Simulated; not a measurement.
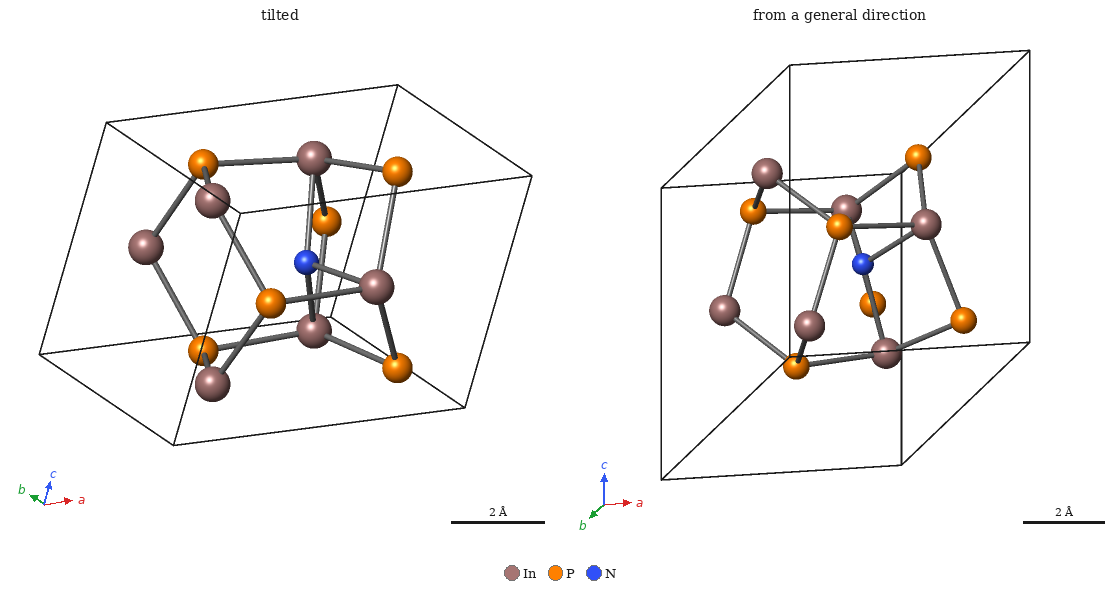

Shown here is a ball-and-stick view of the crystal, taken slightly off an axis and from a general direction. One supercell is framed, with atoms on its boundary repeated. The host is InP, in a cell of 12 sites, and the cell is neutral.

> Identify the point defect.

An interstitial nitrogen atom. It is bonded to three In in a trigonal pyramidal arrangement at about 2.4 Å.

All computed values are from DFT PBE, scalar-relativistic, plane waves, PAW. Settings: wavefunction cutoff 420 eV, a 3×3×3 k-point grid, Gaussian smearing of 0.01 eV, collinear spins.

> Does the calculation give a net moment?

Yes, a net moment of 2.9 μB per cell in this solution.

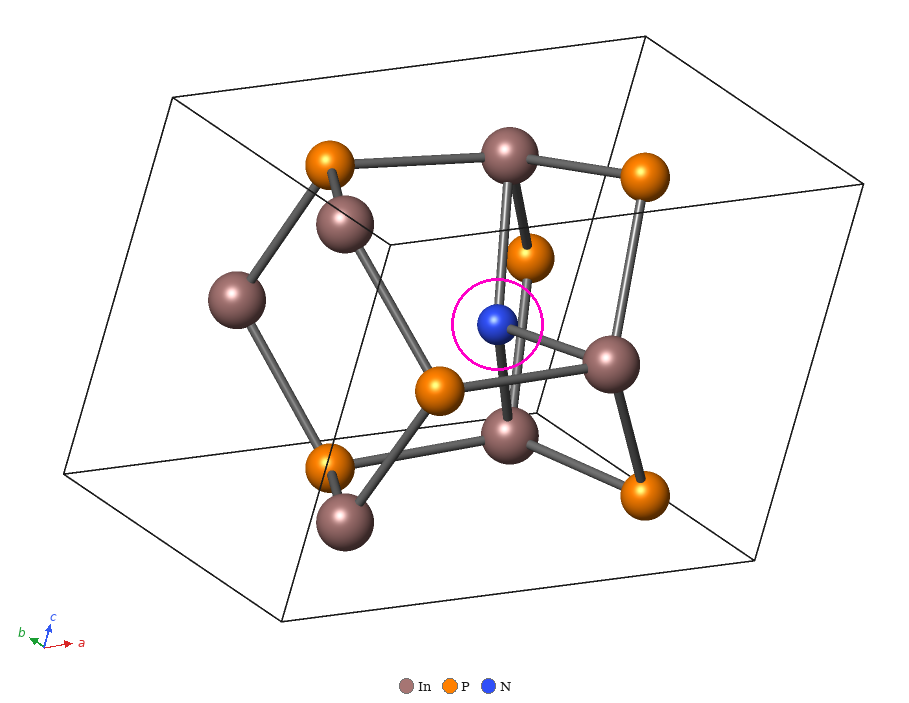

The same cell with a ring at the defect's site.

The atoms were relaxed in the host's cell with DFT PBE, scalar-relativistic, plane waves, PAW.

Run time: the PBE relaxation behind this (13 atoms in its input) needed 2.5 min of wall time on 4 threads of Arm Neoverse V1, with a peak memory of 0.92 GiB. The machine was shared, and the program was a development build.
